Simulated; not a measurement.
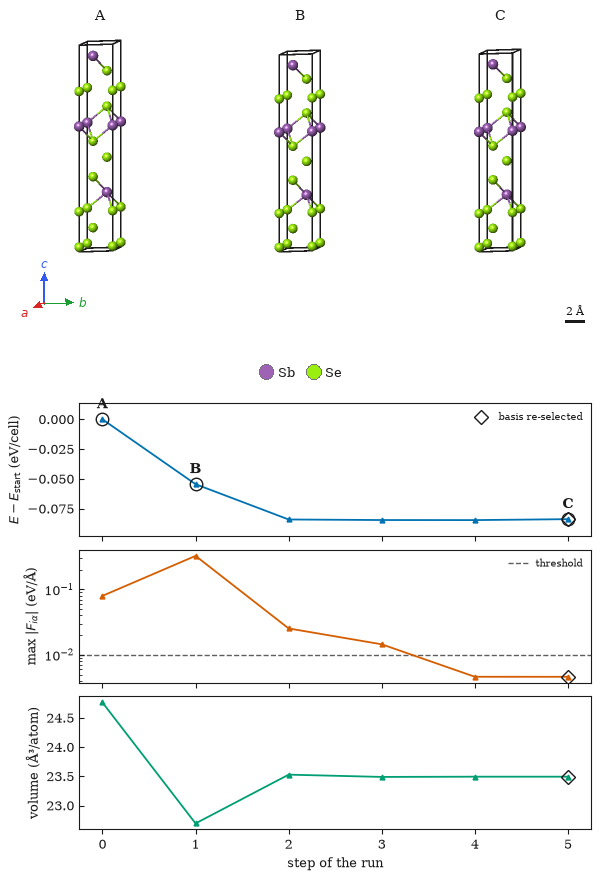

Frames of a relaxation of solid SbSe3 (a generated structure, set up in R3m), marked on the history of the run. The picture is a ball-and-stick view of the conventional cell (3 times the calculation's cell), seen slightly off an axis. Lengths and directions refer to the drawn axes.

Case: Bi → Sb, Te → Se on all its sites, cell and atoms relaxed.

All numbers below come from DFT PBEsol, scalar-relativistic, plane waves, PAW.

Input file:
```yaml
crystal:
  lattice:
    - [1.9315117888, 1.1151588512, 7.6645354291]
    - [-1.9315117888, 1.1151588512, 7.6645354291]
    - [0.0, -2.2303177024, 7.6645354291]
  atoms:
    - { symbol: Sb, position: [0.392712274, 0.392712274, 0.392712274] }
    - { symbol: Se, position: [0.2235390926, 0.2235390926, 0.2235390926] }
    - { symbol: Se, position: [0.9768227887, 0.9768227887, 0.9768227887] }
    - { symbol: Se, position: [0.8054248448, 0.8054248448, 0.8054248448] }
basis:
  ecutwfc: 420
kpoints:
  mp_grid: { grid: [12, 12, 12] }
hamiltonian:
  xc: pbesol
scf:
  occupations: { method: gaussian, width: 0.1 }
output:
  forces: true
  stress: true
  eigenvalues: true
relax:
  adjacent_minimum: "off"
  f_tol: 0.01
  max_steps: 60
  cell: { stress_tol: 0.1 }
```

Run as
```bash
dft run input.yaml --threads 1 --pin off --max-ram 2560MiB --backend cpu --events-out ev --progress --plain --runs-dir out
```

### What happens along the run?

Over 4 accepted moves (5 points after the start) the energy falls by 83.7 meV per cell of the calculation. The largest force component goes from 0.08 to 0.0046 eV/Å. The pressure goes from −3.76 to 0.01 GPa. At 1 point the geometry stayed and the basis and grid were re-selected for the new cell (energy shift of 0.8 meV per cell of the calculation at most each time). Se2 moves most relative to the cell: 0.018 Å along +c. By element the largest moves are Se 0.018 Å, Sb 0.008 Å. The drawn cell changes as follows: a = b 3.863 → 3.846 Å (−0.4 %), c 22.994 → 22.006 Å (−4.3 %); the volume changes by −5.1 %. Among the contacts that change: Sb1–Se4 2.882 → 2.826 Å, Sb1–Se3 2.929 → 2.874 Å. The space group stays R3m (No. 160). The run took 4.5 min on 1 thread of Intel(R) Xeon(R) Platinum 8488C (Sapphire Rapids), with other jobs on the host, peak memory 0.81 GiB. Energy changes below include the shifts from bases selected anew. From step 0 to 1: volume −8.4 %, energy −54.4 meV per cell of the calculation. From step 1 to 5: Se4 moves most (0.02 Å), volume +3.5 %, energy −29.3 meV per cell of the calculation.

Limits of the set-up: without a dispersion correction the spacing of layers or molecules that only dispersion holds together is unreliable.
